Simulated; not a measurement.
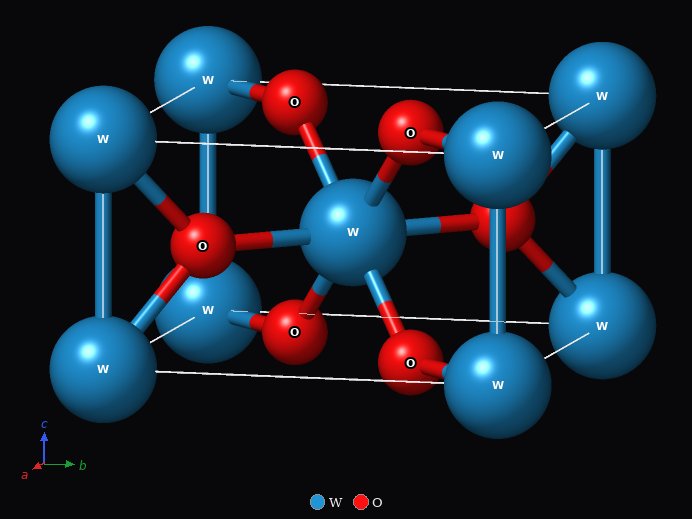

View slightly off an axis, drawn as a ball-and-stick model. The lines enclose the conventional unit cell; boundary atoms appear with their images.

> Formula?

WO₂. The cell holds 2 W, 4 O, counting shared atoms by their share.

> To which atoms is each O bonded?

Three W.

> Does the bonding give isolated units, chains, sheets or a framework?

The bonds build a three-dimensional framework.

The structure comes from a structure as deposited in the Crystallography Open Database. Earlier steps of the study may have refined or changed the cell and positions. It was set up as input for a calculation with the program.

Cost: a run of the PBE single point behind this lasted 0.22 s of wall time on one thread of Intel Xeon at 2.5 GHz (Skylake/Cascade Lake). Shared host; development build.
